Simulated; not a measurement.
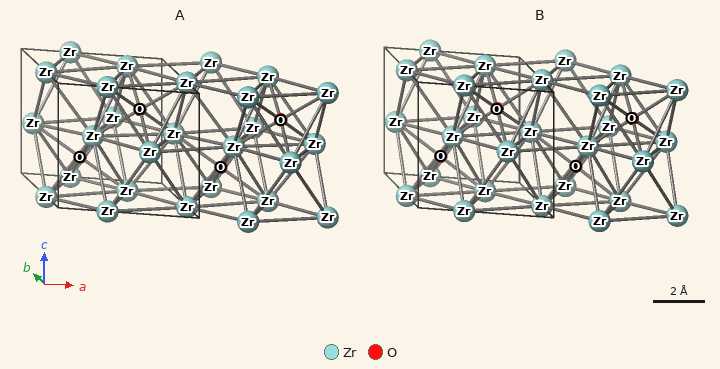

Two geometries of solid Zr3O (set up in P6_322): one is the relaxed structure, the other was perturbed away from it. The picture is a ball-and-stick view of the cell of the calculation, repeated 2 × 1 × 1 with one cell outlined, seen slightly off an axis.

All numbers below come from an electronic-structure code, DFT PBEsol, scalar-relativistic, plane waves, PAW. Settings: plane-wave cutoff 420 eV; k-point mesh 6 × 6 × 8; occupations gaussian; smearing width 0.1 eV; no spin polarisation.

> Which is the distorted one, and what does the distortion cost?

Structure A is the perturbed one. Uniaxial strain along a, +4.0 %, is applied. The b and c axes and the atoms are relaxed. The volume changes by +1.7 %, with a 5.584 → 5.807 Å (+4.0 %), b 5.584 → 5.578 Å (−0.1 %), c 5.156 → 5.112 Å (−0.9 %), γ 120.0° → 121.2°. The largest moves relative to the cell, 0.058 Å, are those of Zr atoms. By element the largest moves are Zr 0.058 Å, O 0.033 Å. Near-neighbour distances before and after: Zr–Zr 3.283 → 3.229 to 3.402 Å, Zr–Zr 3.197 → 3.142 to 3.291 Å, O–Zr 2.250 → 2.235 to 2.306 Å, Zr–Zr 3.140 → 3.097 to 3.144 Å. The space group (tolerance 0.01 Å) goes from P6_322 (No. 182) to P2_1 (No. 4). It costs 13.3 meV per atom. Pressure: 0.0 GPa before, −2.1 GPa after. The principal stresses (compression positive) are −6.3 GPa along a and none across it.

Wall times with 8 atoms in the input, where recorded: PBEsol single point, 19 s; PBEsol cell relaxation, 5.6 min. They ran on 2 threads of AMD EPYC 7R43 (Zen 3). Launch command: `dft run input.yaml --threads 2 --pin off --max-ram 5120MiB --backend cpu --events-out ev --progress --plain --runs-dir out`. This isn't a like-for-like benchmark. The hosts were shared, so the times are rough. The program was a development build.
